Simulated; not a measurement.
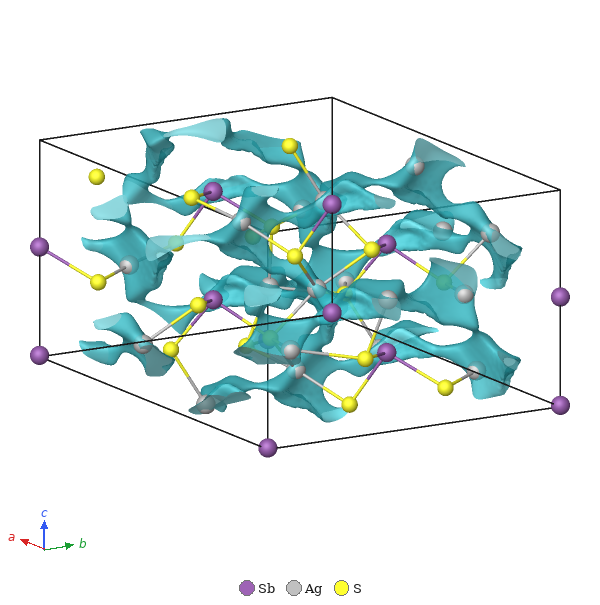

Bond-valence mismatch map for Ag+ in Ag₃SbS₃ (R3c, No. 161): the teal surface encloses the points where |V − 1| < 0.2 v.u. (1×1×1 cells, view from a free direction). Pale faces close the region where the drawn box cuts it.

At each point the valence sum V of an Ag+ ion is computed from the anions within 5 Å (s = exp((R0 − d)/b), R0 fitted to published crystal structures with b = 0.37 Å; R0: Ag+–S 2.110 Å). Points too close to the other cations are excluded (2.2 Å from Sb). The other Ag+ ions are ignored. This is an empirical screen for pathways, not an energy calculation.

Source of the atomic positions: the geometry relaxed (final pressure about 1 GPa) with the program, DFT, PAW plane waves, r2scan.

```yaml
crystal:
  lattice:
    - [11.05254, 0.00000, 0.00000]
    - [-5.52627, 9.57178, 0.00000]
    - [0.00000, 0.00000, 8.71989]
  atoms:
    - { symbol: Sb, position: [0.00000, 0.00000, 0.00653] }
    - { symbol: Sb, position: [0.00000, 0.00000, 0.50653] }
    - { symbol: Ag, position: [0.92256, 0.62912, 0.53363] }
    - { symbol: Ag, position: [0.37088, 0.29344, 0.53363] }
    - { symbol: Ag, position: [0.70656, 0.07744, 0.53363] }
    - { symbol: Ag, position: [0.70421, 0.74411, 0.70030] }
    - { symbol: Ag, position: [0.03990, 0.29579, 0.70030] }
    - { symbol: Ag, position: [0.25589, 0.96010, 0.70030] }
    - { symbol: S, position: [0.22254, 0.10023, 0.36253] }
    - { symbol: S, position: [0.89977, 0.12231, 0.36253] }
    - { symbol: S, position: [0.87769, 0.77746, 0.36253] }
    - { symbol: S, position: [0.23310, 0.44413, 0.52919] }
    - { symbol: S, position: [0.21103, 0.76690, 0.52919] }
    - { symbol: S, position: [0.55587, 0.78897, 0.52919] }
    - { symbol: Sb, position: [0.66667, 0.33333, 0.33986] }
    - { symbol: Sb, position: [0.66667, 0.33333, 0.83986] }
    - { symbol: Ag, position: [0.58922, 0.96245, 0.86696] }
    - { symbol: Ag, position: [0.03755, 0.62677, 0.86696] }
    - { symbol: Ag, position: [0.37323, 0.41078, 0.86696] }
    - { symbol: Ag, position: [0.37088, 0.07744, 0.03363] }
    - { symbol: Ag, position: [0.70656, 0.62912, 0.03363] }
    - { symbol: Ag, position: [0.92256, 0.29344, 0.03363] }
    - { symbol: S, position: [0.88920, 0.43356, 0.69586] }
    - { symbol: S, position: [0.56644, 0.45564, 0.69586] }
    - { symbol: S, position: [0.54436, 0.11080, 0.69586] }
    - { symbol: S, position: [0.89977, 0.77746, 0.86253] }
    - { symbol: S, position: [0.87769, 0.10023, 0.86253] }
    - { symbol: S, position: [0.22254, 0.12231, 0.86253] }
    - { symbol: Sb, position: [0.33333, 0.66667, 0.67320] }
    - { symbol: Sb, position: [0.33333, 0.66667, 0.17320] }
    - { symbol: Ag, position: [0.25589, 0.29579, 0.20030] }
    - { symbol: Ag, position: [0.70421, 0.96010, 0.20030] }
    - { symbol: Ag, position: [0.03990, 0.74411, 0.20030] }
    - { symbol: Ag, position: [0.03755, 0.41078, 0.36696] }
    - { symbol: Ag, position: [0.37323, 0.96245, 0.36696] }
    - { symbol: Ag, position: [0.58922, 0.62677, 0.36696] }
    - { symbol: S, position: [0.55587, 0.76690, 0.02919] }
    - { symbol: S, position: [0.23310, 0.78897, 0.02919] }
    - { symbol: S, position: [0.21103, 0.44413, 0.02919] }
    - { symbol: S, position: [0.56644, 0.11080, 0.19586] }
    - { symbol: S, position: [0.54436, 0.43356, 0.19586] }
    - { symbol: S, position: [0.88920, 0.45564, 0.19586] }
```

Q: How are the low-mismatch regions connected (counting the regions that come within 0.6 Å of a Ag site)?

A: The regions form a three-dimensional network.

Q: At which mismatch do paths open?

A: From a mismatch of about 0.10 v.u. the regions form one-dimensional channels along [12-1] and its symmetry equivalents, which do not meet. From a mismatch of about 0.15 v.u. the regions form a three-dimensional network. These are grid estimates, good to about 0.1 v.u.

Q: What is the valence sum at the Ag sites themselves?

A: 1.05 v.u., against the formal 1.

The run behind this (14 atoms in its input) took 6.2 min (wall time) on 2 threads of Arm Neoverse V2. Launch command: `dft run input.yaml --threads 2 --pin off --max-ram 3584MiB --backend cpu --events-out ev --progress --plain --runs-dir out`. The host was shared, so the time is rough. The program was a development build.
